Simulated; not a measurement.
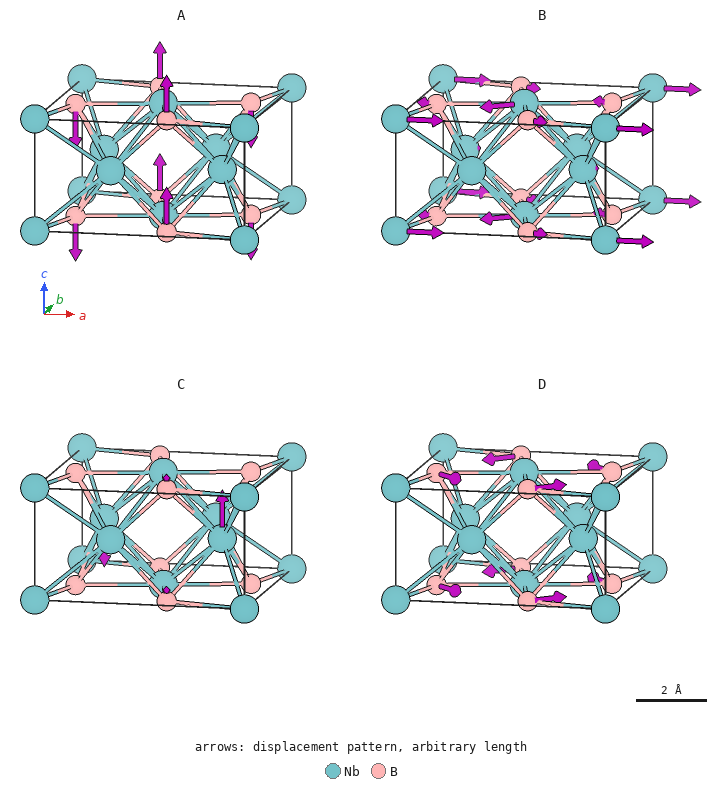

Four optical modes of a crystal of Nb$_{3}$B$_{2}$ at the zone centre, in no order (one member of each degenerate set). The purple arrows are the displacements of the atoms (eigenvector over the root of the mass), of arbitrary overall length and sign. A ball-and-stick model of the cell of the calculation, seen slightly off an axis.

Theory: DFT PBE, scalar-relativistic, plane waves, PAW. Set-up: plane-wave cutoff 420 eV; k-point mesh 6 × 6 × 12; occupations fermi dirac; smearing width 0.15 eV; no spin polarisation.

The frequencies depend somewhat on the k-mesh and the smearing.

> Rank the modes by frequency, softest first.

C (196 cm⁻¹), B (231 cm⁻¹), A (481 cm⁻¹), D (595 cm⁻¹). C, E_g: The Nb (2a) atoms stay at rest; all motion is along c; atoms of one kind move against one another, with no net shift of any sublattice. B, E_u: The kinetic energy is shared as Nb 97 %, B 3 %. A, B₁u: The Nb (2a) atoms stay at rest; the Nb (4h) atoms hardly move; all motion is along c; atoms of one kind move against one another, with no net shift of their sublattice; the kinetic energy is shared as B 98 %, Nb 2 %. D, A₁g: The Nb (2a) atoms stay at rest; the Nb (4h) atoms hardly move; atoms of one kind move against one another, with no net shift of their sublattice; it stretches the shortest B–B bonds (1.85 Å); the kinetic energy is shared as B 99 %, Nb 1 %. The crystal is metallic in this run.

Cost: the PBE phonon run behind this took 20 min on one thread of Intel Xeon 6975P-C (Granite Rapids), with a peak memory of 2 GiB. Launch command: `dft run input.yaml --threads 1 --pin off --max-ram 2560MiB --backend cpu --events-out ev --progress --plain --runs-dir out`. The host was shared, and the program was a development build.
